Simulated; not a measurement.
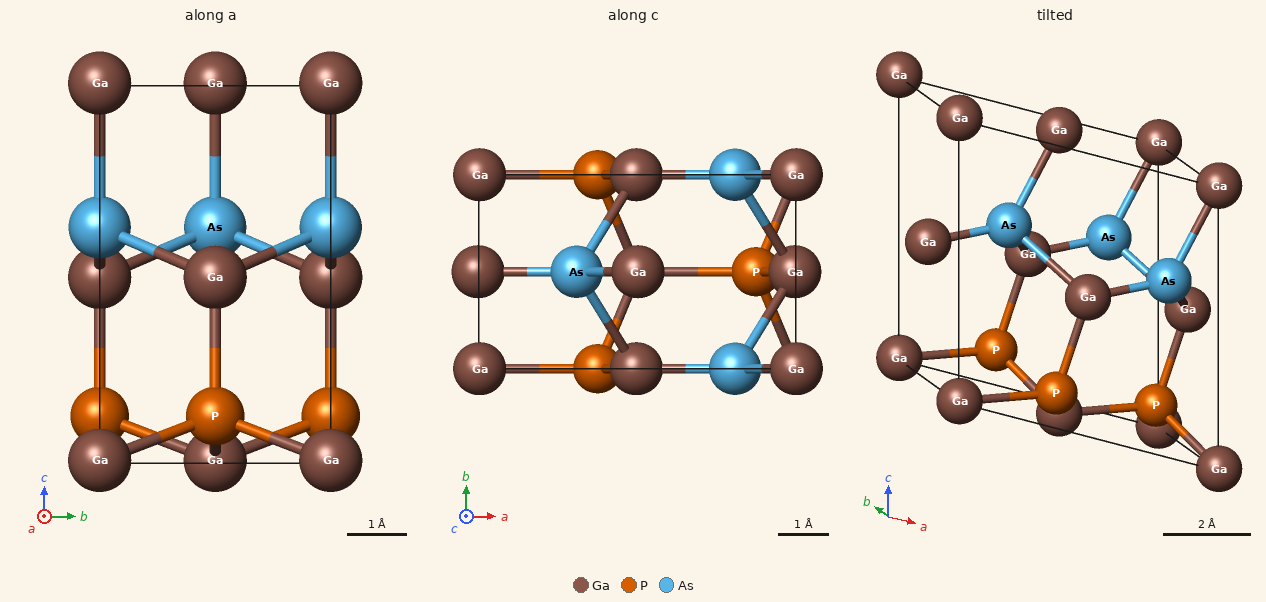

Structure drawing (ball-and-stick), viewed along the a axis, along the c axis and slightly off an axis. The frame is the conventional unit cell; atoms at its boundary are shown with their periodic copies.

In words:

Formula: Ga₂AsP. The space group is Cm (No. 8); the lattice is base-centred monoclinic. Cell content 4 Ga, 2 As, 2 P; Z = 2. About every P there are four Ga in a tetrahedral arrangement at about 2.4 Å. Each As atom has four Ga in a distorted tetrahedral arrangement at about 2.0 to 2.7 Å around it. Ga takes two kinds of site: 2a with three P and one As in a distorted tetrahedral arrangement (about 2.4 Å to P, 2.5 Å to As); 2a with three As and one P in a distorted tetrahedral arrangement (about 2.0 to 2.7 Å to As, 2.4 Å to P). The bonds build a three-dimensional framework.

The model was built from a structure listed in the Materials Project. The cell was then strained or its atoms displaced on purpose. It was run through an electronic-structure code as a DFT input.

At this level of theory the cell isn't at rest (force components up to 7.5 eV/Å), so its distances can differ from those at equilibrium, the more so the softer the solid.

The LDA single point behind this (4 atoms in its input) took 26 s of wall time on one thread of Intel Xeon at 2.5 GHz (Skylake/Cascade Lake), with a peak memory of 0.42 GiB. Launch command: `dft run input.yaml --threads 1 --pin off --max-ram 2560MiB --backend cpu --events-out ev --progress --plain --runs-dir out`. The host was shared, and the program was a development build.
